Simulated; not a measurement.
**Run report: Zn$_{12}$H$_{3}$CO$_{12}$F, geometry relaxation (part 4 of 4)**

Zn$_{12}$H$_{3}$CO$_{12}$F (slab, 29 atoms in the cell); DFT PBE+D3(BJ), scalar-relativistic, plane waves, PAW, no spin polarisation; cutoff 420 eV, 3×3×1 k-mesh, Gaussian smearing of 0.05 eV. The structure derives from an entry of the Crystallography Open Database. The input holds or restrains some coordinates. Forces given for the steps count only the free coordinates. It belongs to a series of runs on one base structure; here: 1 CH3F a cell, tilted, over a bridge O-Zn site.

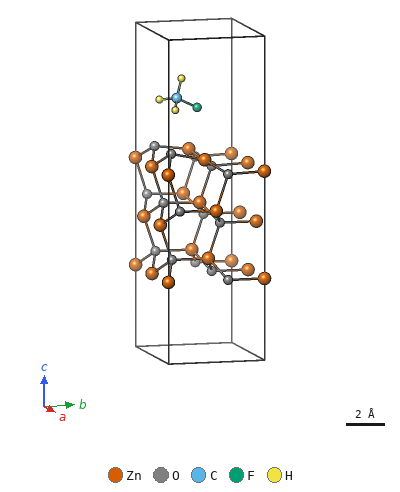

The geometry at step 17 of the log (ball-and-stick view of the cell of the calculation, with the vacuum cut short, seen slightly off an axis).

Summary

```csv
quantity,value
outcome,converged under the restraints of the input
electrons treated,230
free energy,−47749.2268 eV
"work function, top face",4.14 eV
"work function, bottom face",4.74 eV
Fermi energy,−0.307 eV
gap on the k-point mesh,0.73 eV
final volume,897.86 Å³
work function (upper face),4.14 eV
"largest force (length of the vector) at the end, held atoms and coordinates included",1.758 eV/Å
hardware,"4 threads of Intel Xeon (Granite Rapids), 32 GiB of memory available, shared host"
wall time,3.8 min (CPU time 15 min)
peak memory,2.8 GiB
```

Remarks

Warnings of the run: the exchange-correlation potential is rough where the density is thin.
